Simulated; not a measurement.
**Two runs on MgO**

System: MgO (4 atoms in the cell).
Method of run 1: DFT r2SCAN, scalar-relativistic, plane waves, PAW, no spin polarisation.

The structure derives from a Materials Project entry. Text and figures count atoms from 1; the logs count them from 0 in places.

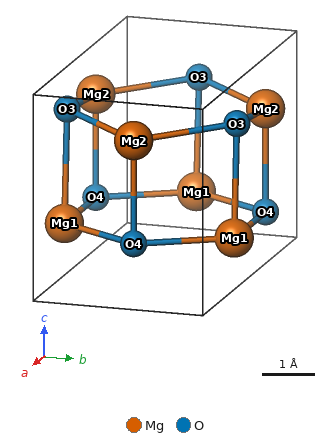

The input geometry (ball-and-stick view of the cell 2 times as large as that of the calculation, set on its symmetry axes, seen slightly off an axis; atoms are numbered from 1 in the order of the input). Near neighbours in the crystal (not all of them lie inside the picture): Mg has 5 O at 1.85 to 2.28 Å; O has 5 Mg at 1.85 to 2.28 Å.

### Input, run 1
```yaml
crystal:
  lattice:
    - [3.4841042127, 0.0, 0.0]
    - [-1.7420521064, 3.0173227576, 0.0]
    - [0.0, 0.0, 4.1856875957]
  atoms:
    - { symbol: Mg, position: [0.6666666667, 0.3333333333, 0.75] }
    - { symbol: Mg, position: [0.3333333333, 0.6666666667, 0.25] }
    - { symbol: O, position: [0.6379588797, 0.2759177595, 0.2069383196] }
    - { symbol: O, position: [0.3333333333, 0.6666666667, 0.75] }
basis:
  ecutwfc: 500
kpoints:
  mp_grid: { grid: [6, 6, 6] }
hamiltonian:
  xc: r2scan
scf:
  occupations: { method: gaussian, width: 0.05 }
output:
  forces: true
  stress: true
  eigenvalues: true
```

Launched with:
```bash
dft run input.yaml --threads 1 --pin off --max-ram 2560MiB --backend cpu --events-out ev --progress --plain --runs-dir out
```

Hardware: 1 thread of Arm Neoverse V2, 112 GiB of memory available, shared host.

### Output, shortened to warnings, some set-up lines, iterations and results (run 1)
```
Basis set: ecut = 500 eV, 1131 PW (Γ), exchange–correlation on 108×108×128 points (64 copies of the dense FFT grid, shifted against one another)
Symmetry: 2 space group operations
k-points: 68 of 216 (time reversal used)
Initial density: superposition of atomic densities (neutral atoms: chi_scale 0, normalization atom), corrected by the library's trained network
[...]
SCF iter   1: F=—  HF=-4995.893958 eV  |F-HF|=—  |Δ(HF+E_count)|=         —  Δρ=9.28e-3  dr2=2.17e-2  dr2_τ=1.46e-1  ethr=1.77e-3  ⟨swp⟩=6.0  Hψ=6630  notcnv=0
SCF iter   2: F=—  HF=-4996.034221 eV  |F-HF|=—  |Δ(HF+E_count)|=   1.40e-1  Δρ=4.71e-3  dr2=6.05e-3  dr2_τ=3.81e-4  ethr=6.77e-5  ⟨swp⟩=2.8  Hψ=3334  notcnv=0
SCF iter   3: F=—  HF=-4996.034346 eV  |F-HF|=—  |Δ(HF+E_count)|=   1.25e-4  Δρ=1.58e-3  dr2=3.95e-4  dr2_τ=6.64e-5  ethr=1.89e-5  ⟨swp⟩=2.7  Hψ=2378  notcnv=0
SCF iter   4: F=—  HF=-4996.034384 eV  |F-HF|=—  |Δ(HF+E_count)|=   3.80e-5  Δρ=5.40e-4  dr2=1.40e-4  dr2_τ=2.01e-5  ethr=1.24e-6  ⟨swp⟩=2.0  Hψ=1904  notcnv=0
SCF iter   5: F=—  HF=-4996.034352 eV  |F-HF|=—  |Δ(HF+E_count)|=   3.19e-5  Δρ=1.02e-4  dr2=2.81e-6  dr2_τ=4.09e-7  ethr=4.37e-7  ⟨swp⟩=2.0  Hψ=1870  notcnv=0
SCF iter   6: F=—  HF=-4996.034355 eV  |F-HF|=—  |Δ(HF+E_count)|=   2.74e-6  Δρ=2.57e-5  dr2=1.92e-7  dr2_τ=2.36e-8  ethr=8.80e-9  ⟨swp⟩=2.0  Hψ=1912  notcnv=0
SCF iter   7: F=-4996.034355 eV  HF=-4996.034355 eV  |F-HF|=1.99e-8  |Δ(HF+E_count)|=   1.77e-8  Δρ=1.19e-5  dr2=4.87e-8  dr2_τ=5.55e-9  ethr=3.13e-10  ⟨swp⟩=4.4  Hψ=4778  …
SCF 1 converged in 7 iterations: F = -4996.034355 eV  dr2 = 4.87e-8
SCF converged after 7 iterations
Free energy (F): -4996.034355 eV
Harris-Foulkes:  -4996.034355 eV  (|F-HF|=1.99e-8)
Internal energy: -4996.034355 eV  (E = F + TS)
E sigma→0 (E₀):  -4996.034355 eV
Fermi energy:    7.791234 eV
--- Per-component energies (eV) ---
  E_band       = -684.535144
  E_kinetic    = 512.431389
  E_local      = -3668.431851  (includes V_loc(G=0)·N_el)
  E_nonlocal   = 285.486094
  E_hartree    = 1310.937449
  E_xc         = -205.800361
  E_vxc        = -297.368649  (∫ρ·V_xc dr)
  E_paw        = -911.535340  (= ΣΔE_a)
  E_vpaw       = -158.011386  (= ΣTr[D̂ρ^β])
  E_aug_tail   = 0.002063  (compensation charges beyond the density's cutoff)
  E_vtau       = 19.482974  (kinetic-family band-sum trace: ∫τ·v_τ [+ j·A + Jᵃ·Aᵃ] dr)
  E_ewald      = -2319.007499
  E_core_change = -0.116298  (= ΣΔE_core)
  E_smearing   = -0.000000  (= −TS)
  E_closure    = 0.000000  (closes the sum)
  Σ components = -4996.034355   (vs F -4996.034355, Δ=0.00e0)
--- Forces (eV/Å), atoms counted from 1 ---
  atom   1  Mg     0.00000000    -0.23932116    -0.66308280
  atom   2  Mg     0.00000000    -1.78228504    -0.34648867
  atom   3  O     -0.00000000     2.42503722     2.18274893
  atom   4  O      0.00000000    -0.40346632    -1.17292517
  max |Σ_I F_I| component: 2.52e-4 eV/Å
--- Stress (GPa, compression-positive) ---
       -4.232227      -0.000000       0.000000
       -0.000000       9.163236      -0.928304
        0.000000      -0.928300       4.983399
  P = ⅓ Tr σ = 3.3048 GPa (33.048 kbar)
```

The input of run 2 differs as follows (lines with − go, lines with + come):
```diff
-  ecutwfc: 500
+  ecutwfc: "18.4 Ry"
-  mp_grid: { grid: [6, 6, 6] }
+  mp_grid: { grid: [3, 3, 3] }
+  mixing: { preconditioner: resta }
```

How does run 2 compare with run 1?

The free energy of run 2 is 961.9 meV per atom higher, the joint effect of these numerical settings. The gap on the mesh goes from 4.03 to 3.86 eV. The largest force goes from 3.263 to 3.129 eV/Å. The SCF takes 6 iterations against 7. The irreducible k-points go from 68 to 10. The plane waves at Γ go from 1131 to 401.

### Output, shortened to warnings, some set-up lines, iterations and results (run 2)
```
Warning: basis.ecutwfc = 250.34475346308957 eV is below the records' recommended 500 eV, and the density's cutoff is lower with it unless basis.ecutrho_ratio is high enough to keep the records' density cutoff: compare with a run at a higher cutoff
Basis set: ecut = 250.34475346308957 eV, 401 PW (Γ), exchange–correlation on 72×72×96 points (64 copies of the dense FFT grid, shifted against one another)
Symmetry: 2 space group operations
k-points: 10 of 27 (time reversal used)
Initial density: superposition of atomic densities (neutral atoms: chi_scale 0, normalization atom), corrected by the library's trained network
[...]
SCF iter   1: F=—  HF=-4992.047060 eV  |F-HF|=—  |Δ(HF+E_count)|=         —  Δρ=4.88e-2  dr2=2.83e-1  dr2_τ=1.21e-1  ethr=1.77e-3  ⟨swp⟩=5.8  Hψ=957  notcnv=0
SCF iter   2: F=—  HF=-4992.180176 eV  |F-HF|=—  |Δ(HF+E_count)|=   1.33e-1  Δρ=1.89e-2  dr2=4.93e-2  dr2_τ=1.94e-2  ethr=8.85e-4  ⟨swp⟩=2.0  Hψ=380  notcnv=0
SCF iter   3: F=—  HF=-4992.185429 eV  |F-HF|=—  |Δ(HF+E_count)|=   5.25e-3  Δρ=9.50e-3  dr2=1.08e-2  dr2_τ=4.13e-3  ethr=1.54e-4  ⟨swp⟩=2.0  Hψ=240  notcnv=0
SCF iter   4: F=—  HF=-4992.186903 eV  |F-HF|=—  |Δ(HF+E_count)|=   1.47e-3  Δρ=2.44e-4  dr2=1.31e-5  dr2_τ=2.51e-6  ethr=3.38e-5  ⟨swp⟩=2.3  Hψ=276  notcnv=0
SCF iter   5: F=—  HF=-4992.186909 eV  |F-HF|=—  |Δ(HF+E_count)|=   6.17e-6  Δρ=4.34e-5  dr2=5.03e-7  dr2_τ=6.99e-8  ethr=4.11e-8  ⟨swp⟩=2.1  Hψ=280  notcnv=0
SCF iter   6: F=-4992.186909 eV  HF=-4992.186909 eV  |F-HF|=4.52e-8  |Δ(HF+E_count)|=   2.83e-7  Δρ=1.46e-5  dr2=6.75e-8  dr2_τ=9.87e-9  ethr=3.13e-10  ⟨swp⟩=5.0  Hψ=855  …
SCF 1 converged in 6 iterations: F = -4992.186909 eV  dr2 = 6.75e-8
SCF converged after 6 iterations
Free energy (F): -4992.186909 eV
Harris-Foulkes:  -4992.186909 eV  (|F-HF|=4.52e-8)
Internal energy: -4992.186909 eV  (E = F + TS)
E sigma→0 (E₀):  -4992.186909 eV
Fermi energy:    7.765071 eV
--- Per-component energies (eV) ---
  E_band       = -688.335357
  E_kinetic    = 529.561993
  E_local      = -3660.914902  (includes V_loc(G=0)·N_el)
  E_nonlocal   = 270.442962
  E_hartree    = 1306.458892
  E_xc         = -210.521451
  E_vxc        = -304.529979  (∫ρ·V_xc dr)
  E_paw        = -908.117104  (= ΣΔE_a)
  E_vpaw       = -156.038377  (= ΣTr[D̂ρ^β])
  E_aug_tail   = 0.026498  (compensation charges beyond the density's cutoff)
  E_vtau       = 20.199577  (kinetic-family band-sum trace: ∫τ·v_τ [+ j·A + Jᵃ·Aᵃ] dr)
  E_ewald      = -2319.007499
  E_core_change = -0.116298  (= ΣΔE_core)
  E_smearing   = -0.000000  (= −TS)
  E_closure    = 0.000000  (closes the sum)
  Σ components = -4992.186909   (vs F -4992.186909, Δ=0.00e0)
--- Forces (eV/Å), atoms counted from 1 ---
  atom   1  Mg     0.00000000    -0.24689058    -0.58628533
  atom   2  Mg     0.00000000    -1.62550647    -0.34366925
  atom   3  O     -0.00000000     2.30403862     2.11665197
  atom   4  O      0.00000000    -0.43159167    -1.18580154
  max |Σ_I F_I| component: 8.96e-4 eV/Å
--- Stress (GPa, compression-positive) ---
       -3.594640      -0.000000      -0.000000
       -0.000000       8.756658       0.096086
       -0.000000       0.096094       4.609588
  P = ⅓ Tr σ = 3.2572 GPa (32.572 kbar)
```

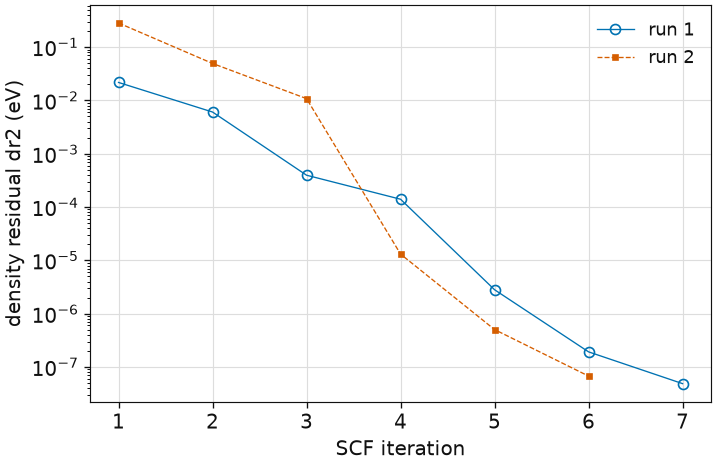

Convergence of the two runs: density residual dr2 against the SCF iteration. Run 1 takes 7 iterations in all, and run 2 takes 6.

### The two runs side by side

| quantity | run 1 | run 2 |
| --- | --- | --- |
| outcome | converged | converged |
| free energy per atom (eV) | −1249.0086 | −1248.0467 |
| gap on the mesh (eV) | 4.03 | 3.86 |
| pressure (GPa) | 3.30 | 3.26 |
| largest force (eV/Å) | 3.263 | 3.129 |
| SCF iterations | 7 | 6 |
| irreducible k-points | 68 | 10 |
| plane waves at Γ | 1131 | 401 |
| wall time (shared host) | 12 s | 1.5 s |

For run 2: These settings are looser than, or depart from, a standard set-up, so the numbers are not reference values for this system. Warnings: the cutoff is below the recommended one.
